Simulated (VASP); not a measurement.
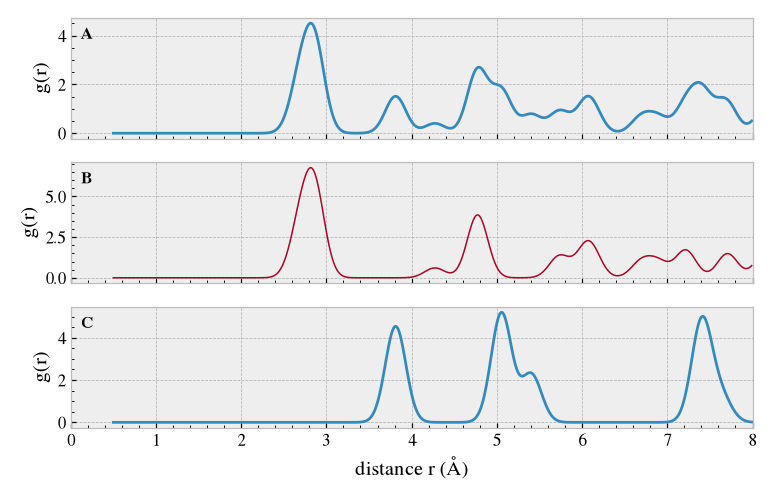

Element-resolved g(r), computed from the atomic positions of TiAl3, each distance broadened by a Gaussian of σ = 0.12 Å. Structure used: a cell listed in the Materials Project, as set up for an electronic-structure calculation.

```xyz
8
Lattice="3.8222 0.0000 0.0000 0.0000 3.8222 0.0000 0.0000 0.0000 8.5613" Properties=species:S:1:pos:R:3 pbc="T T T"
Ti    0.0000    0.0000    0.0000
Al    1.9111    0.0000    2.1403
Al    0.0000    1.9111    2.1403
Al    1.9111    1.9111    0.0000
Ti    1.9111    1.9111    4.2807
Al    0.0000    1.9111    6.4210
Al    1.9111    0.0000    6.4210
Al    0.0000    0.0000    4.2807
```

> Which pair of elements belongs to which panel?

panel A is Al–Al (first distance 2.70 Å); panel B is Ti–Al (first distance 2.70 Å); panel C is Ti–Ti (first distance 3.82 Å).

> Give the first two coordination shells of each pair (distances closer than 0.12 Å counted as one shell; neighbours averaged over all atoms of the first element).

| pair | first shell (Å) | neighbours in it | second shell (Å) | neighbours in the second |
| --- | --- | --- | --- | --- |
| Al–Al | 2.70 | 2.67 Al per Al | 2.87 | 5.33 |
| Ti–Al | 2.70 | 4 Al per Ti | 2.87 | 8 |
| Ti–Ti | 3.82 | 4 Ti per Ti | 5.06 | 8 |

The PBE single point behind this (4 atoms in its input) took 2.8 min on one MPI rank of Intel Xeon Platinum 8488C (Sapphire Rapids). The command was `mpirun -np 1 vasp_std > vasp.out`. The host was shared with other jobs.
